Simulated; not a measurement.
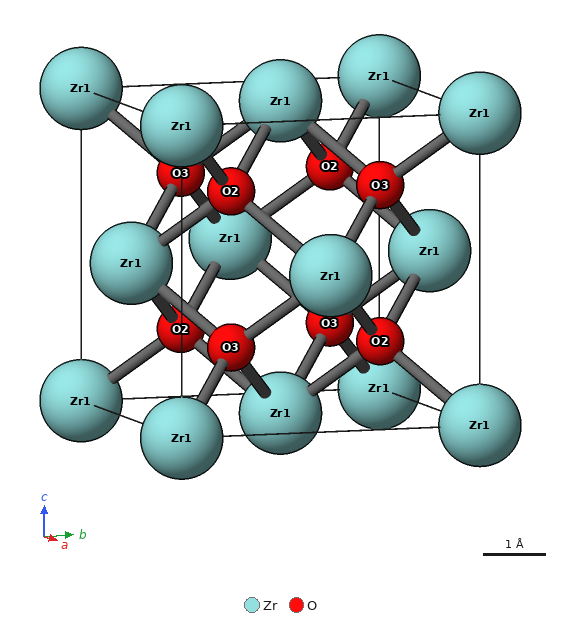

**Figure 1.** The structure (ball-and-stick view of the cell 4 times as large as that of the calculation, set on its symmetry axes, seen slightly off an axis; atoms are numbered from 1 in the order of the input). Near neighbours in the crystal (not all of them lie inside the picture): Zr has 8 O at 2.20 Å; O has 4 Zr at 2.20 Å.

# Two runs on ZrO$_{2}$

System: ZrO$_{2}$ (3 atoms in the cell).
Method of run A: DFT PBE, scalar-relativistic, plane waves, PAW, no spin polarisation.

The structure derives from an entry of the Crystallography Open Database. Text and figures count atoms from 1; the logs count them from 0 in places.

### Input, run A
```yaml
crystal:
  lattice:
    - [0.0, 2.5407305773, 2.5407305773]
    - [2.5407305773, 0.0, 2.5407305773]
    - [2.5407305773, 2.5407305773, 0.0]
  atoms:
    - { symbol: Zr, position: [0.0, 0.0, 0.0] }
    - { symbol: O, position: [0.25, 0.25, 0.25] }
    - { symbol: O, position: [0.75, 0.75, 0.75] }
basis:
  ecutwfc: 420
kpoints:
  mp_grid: { grid: [8, 8, 8] }
hamiltonian:
  xc: pbe
scf:
  occupations: { method: fixed }
output:
  forces: true
  stress: true
  eigenvalues: true
```

Launched with:
```bash
dft run input.yaml --threads 1 --pin off --max-ram 3072MiB --backend cpu --events-out ev --progress --plain --runs-dir out
```

Hardware: 1 thread of Intel Xeon (Granite Rapids), 32 GiB of memory available, shared host.

### Output, shortened to warnings, some set-up lines, iterations and results (run A)
```
Basis set: ecut = 420 eV, 645 PW (Γ), exchange–correlation on 50×50×50 points (8 copies of the dense FFT grid, shifted against one another)
Symmetry: 48 space group operations
k-points: 29 of 512
Initial density: superposition of atomic densities (neutral atoms: chi_scale 0, normalization atom), corrected by the library's trained network
[...]
SCF iter   1: F=—  HF=-5323.810176 eV  |F-HF|=—  |Δ(HF+E_count)|=         —  Δρ=2.19e-3  dr2=1.03e-3  ethr=1.77e-3  ⟨swp⟩=4.0  Hψ=2035  notcnv=0  defer=58
SCF iter   2: F=—  HF=-5323.809634 eV  |F-HF|=—  |Δ(HF+E_count)|=   5.42e-4  Δρ=1.45e-3  dr2=5.26e-4  ethr=4.27e-6  ⟨swp⟩=2.0  Hψ=1101  notcnv=0  defer=58
SCF iter   3: F=—  HF=-5323.809537 eV  |F-HF|=—  |Δ(HF+E_count)|=   9.71e-5  Δρ=5.82e-4  dr2=1.82e-5  ethr=2.19e-6  ⟨swp⟩=2.0  Hψ=694  notcnv=0  defer=58
SCF iter   4: F=—  HF=-5323.809705 eV  |F-HF|=—  |Δ(HF+E_count)|=   1.68e-4  Δρ=1.51e-4  dr2=1.32e-6  ethr=7.59e-8  ⟨swp⟩=2.0  Hψ=772  notcnv=0  defer=21
SCF iter   5: F=-5323.809712 eV  HF=-5323.809712 eV  |F-HF|=4.07e-8  |Δ(HF+E_count)|=   6.22e-6  Δρ=1.30e-5  dr2=1.37e-8  ethr=5.49e-9  ⟨swp⟩=2.0  Hψ=812  notcnv=0  defer=27
SCF iter   6: F=-5323.809712 eV  HF=-5323.809712 eV  |F-HF|=8.19e-10  |Δ(HF+E_count)|=   4.88e-8  Δρ=2.33e-6  dr2=1.31e-9  ethr=5.72e-11  ⟨swp⟩=4.7  Hψ=2204  notcnv=0
SCF 1 converged in 6 iterations: F = -5323.809712 eV  dr2 = 1.31e-9
SCF converged after 6 iterations
Free energy (F): -5323.809712 eV
Harris-Foulkes:  -5323.809712 eV  (|F-HF|=8.19e-10)
Internal energy: -5323.809712 eV  (E = F + TS)
E sigma→0 (E₀):  -5323.809712 eV
Fermi energy:    12.234438 eV
--- Per-component energies (eV) ---
  E_band       = -58.883012
  E_kinetic    = 688.472521
  E_local      = -1136.149990  (includes V_loc(G=0)·N_el)
  E_nonlocal   = 171.162131
  E_hartree    = 375.437436
  E_xc         = -312.254534
  E_vxc        = -383.241126  (∫ρ·V_xc dr)
  E_paw        = -3268.894066  (= ΣΔE_a)
  E_vpaw       = -150.005790  (= ΣTr[D̂ρ^β])
  E_aug_tail   = 0.005021  (compensation charges beyond the density's cutoff)
  E_ewald      = -1841.588231
  E_smearing   = -0.000000  (= −TS)
  E_closure    = 0.000000  (closes the sum)
  Σ components = -5323.809712   (vs F -5323.809712, Δ=0.00e0)
--- Forces (eV/Å), atoms counted from 1 ---
  atom   1  Zr    -0.00000000    -0.00000000    -0.00000000
  atom   2  O      0.00000000     0.00000000    -0.00000000
  atom   3  O     -0.00000000     0.00000000    -0.00000000
  max |Σ_I F_I| component: 5.78e-18 eV/Å
--- Stress (GPa, compression-positive) ---
        4.991742       0.000000       0.000000
        0.000000       4.991742      -0.000000
        0.000000       0.000000       4.991742
  P = ⅓ Tr σ = 4.9917 GPa (49.917 kbar)
```

For run B the input was changed thus:
```diff
-    - [0.0, 2.5407305773, 2.5407305773]
-    - [2.5407305773, 0.0, 2.5407305773]
-    - [2.5407305773, 2.5407305773, 0.0]
+    - [0.0, 2.4915898769, 2.4915898769]
+    - [2.4915898769, 0.0, 2.4915898769]
+    - [2.4915898769, 2.4915898769, 0.0]
+  eigensolver: { kind: davidson }
+  initial_density: { chi_scale: 0.0 }
```

What does this change do to the results?

With the same functional and potentials, run B lies 50.7 meV per atom higher. The gap on the mesh goes from 3.37 to 3.53 eV. The pressure goes from 4.99 to 22.00 GPa. The volume per atom goes from 10.93 to 10.31 Å³. The cell is scaled evenly with the atoms at fixed fractional positions, so −ΔP/Δ ln V estimates the bulk modulus midway between the two volumes: about 290 GPa. The SCF takes 9 iterations against 6. The plane waves at Γ go from 645 to 609. The two runs start from different initial densities, which also moves the count.

### Output, shortened to warnings, some set-up lines, iterations and results (run B)
```
Basis set: ecut = 420 eV, 609 PW (Γ), exchange–correlation on 48×48×48 points (8 copies of the dense FFT grid, shifted against one another)
Symmetry: 48 space group operations
k-points: 29 of 512
Initial density: superposition of atomic densities (chi_scale 0, normalization cell)
[...]
SCF iter   1: F=—  HF=-5327.854502 eV  |F-HF|=—  |Δ(HF+E_count)|=         —  Δρ=2.13e-1  dr2=1.46e1  ethr=1.00e-1  ⟨swp⟩=3.6  Hψ=1326  notcnv=0
SCF iter   2: F=—  HF=-5325.055799 eV  |F-HF|=—  |Δ(HF+E_count)|=    2.80e0  Δρ=1.65e-1  dr2=5.87e0  ethr=6.07e-2  ⟨swp⟩=3.2  Hψ=1323  notcnv=0  defer=2
SCF iter   3: F=—  HF=-5323.683029 eV  |F-HF|=—  |Δ(HF+E_count)|=    1.37e0  Δρ=3.04e-2  dr2=2.12e-1  ethr=8.62e-4  ⟨swp⟩=2.8  Hψ=2251  notcnv=0
SCF iter   4: F=—  HF=-5323.705183 eV  |F-HF|=—  |Δ(HF+E_count)|=   2.22e-2  Δρ=1.86e-2  dr2=1.50e-1  ethr=8.62e-4  ⟨swp⟩=3.0  Hψ=1254  notcnv=0
SCF iter   5: F=—  HF=-5323.669589 eV  |F-HF|=—  |Δ(HF+E_count)|=   3.56e-2  Δρ=9.51e-3  dr2=3.90e-2  ethr=6.24e-4  ⟨swp⟩=2.0  Hψ=1045  notcnv=0
SCF iter   6: F=—  HF=-5323.658057 eV  |F-HF|=—  |Δ(HF+E_count)|=   1.15e-2  Δρ=1.80e-3  dr2=1.23e-3  ethr=1.63e-4  ⟨swp⟩=3.0  Hψ=1145  notcnv=0
SCF iter   7: F=—  HF=-5323.657834 eV  |F-HF|=—  |Δ(HF+E_count)|=   2.23e-4  Δρ=8.18e-4  dr2=2.65e-4  ethr=5.13e-6  ⟨swp⟩=3.0  Hψ=1124  notcnv=0  defer=1
SCF iter   8: F=—  HF=-5323.657764 eV  |F-HF|=—  |Δ(HF+E_count)|=   7.04e-5  Δρ=6.94e-5  dr2=4.74e-7  ethr=1.11e-6  ⟨swp⟩=3.0  Hψ=1208  notcnv=0
SCF iter   9: F=-5323.657695 eV  HF=-5323.657695 eV  |F-HF|=2.54e-8  |Δ(HF+E_count)|=   6.89e-5  Δρ=2.27e-5  dr2=6.05e-8  ethr=1.98e-9  ⟨swp⟩=4.1  Hψ=1835  notcnv=0  defer=1
SCF 1 converged in 9 iterations: F = -5323.657695 eV  dr2 = 6.05e-8
  Residual-converged pass: ⟨swp⟩=3.0  Hψ=1161  notcnv=0  max |occ|·‖R‖ = 6.4e-6 eV (tolerance 6.7e-6 eV)  dr2=6.22e-8  dr2_onsite=6.77e-9  max |Δocc| = 0.0e0
SCF converged after 9 iterations
Free energy (F): -5323.657695 eV
Harris-Foulkes:  -5323.657695 eV  (|F-HF|=2.54e-8)
Internal energy: -5323.657695 eV  (E = F + TS)
E sigma→0 (E₀):  -5323.657695 eV
Fermi energy:    13.217965 eV
--- Per-component energies (eV) ---
  E_band       = -35.649589
  E_kinetic    = 694.223034
  E_local      = -1090.993408  (includes V_loc(G=0)·N_el)
  E_nonlocal   = 171.397756
  E_hartree    = 362.784439
  E_xc         = -313.706092
  E_vxc        = -385.218471  (∫ρ·V_xc dr)
  E_paw        = -3269.459211  (= ΣΔE_a)
  E_vpaw       = -150.635024  (= ΣTr[D̂ρ^β])
  E_aug_tail   = 0.004977  (compensation charges beyond the density's cutoff)
  E_ewald      = -1877.909191
  E_smearing   = -0.000000  (= −TS)
  E_closure    = 0.000000  (closes the sum)
  Σ components = -5323.657695   (vs F -5323.657695, Δ=0.00e0)
--- Forces (eV/Å), atoms counted from 1 ---
  atom   1  Zr    -0.00000000     0.00000000    -0.00000000
  atom   2  O     -0.00000000     0.00000000     0.00000000
  atom   3  O     -0.00000000     0.00000000     0.00000000
  max |Σ_I F_I| component: 9.25e-18 eV/Å
--- Stress (GPa, compression-positive) ---
       21.998109       0.000000       0.000000
        0.000000      21.998109       0.000000
       -0.000000       0.000000      21.998109
  P = ⅓ Tr σ = 21.9981 GPa (219.981 kbar)
```

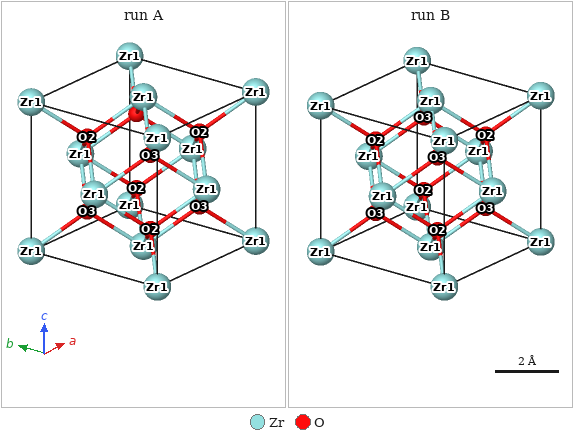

**Figure 2.** The two input geometries at one scale (ball-and-stick view of the cell 4 times as large as that of the calculation, set on its symmetry axes, seen at an oblique angle). The atoms keep their places relative to the cell (all moves are under 0.005 Å). The volume changes by −5.7 %, with a = b = c 5.081 → 4.983 Å (−1.9 %). Among the contacts that change: Zr1–O2 2.200 → 2.158 Å.

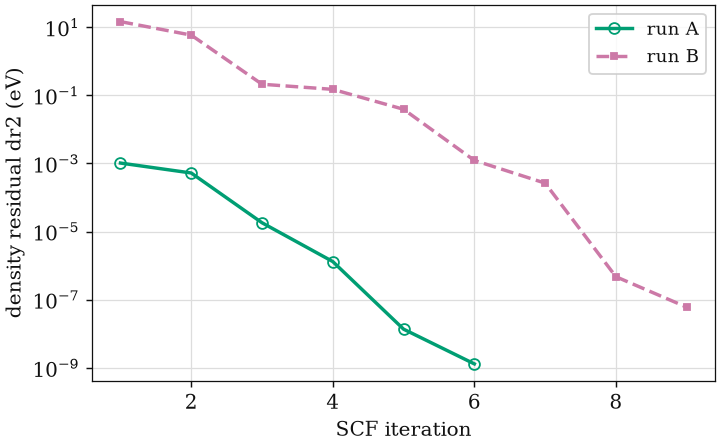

**Figure 3.** Convergence of the two runs: density residual dr2 against the SCF iteration. Run A takes 6 iterations in all, and run B takes 9.

### The two runs side by side

```tsv
quantity	run A	run B
outcome	converged	converged
free energy per atom (eV)	−1774.6032	−1774.5526
gap on the mesh (eV)	3.37	3.53
pressure (GPa)	4.99	22.00
volume per atom (Å³)	10.93	10.31
largest force (eV/Å)	0.000	0.000
SCF iterations	6	9
irreducible k-points	29	29
plane waves at Γ	645	609
wall time (shared host)	0.62 s	0.86 s
```

For run B: The cell is under a pressure of 22 GPa at this level, so it is not at its volume of zero pressure.
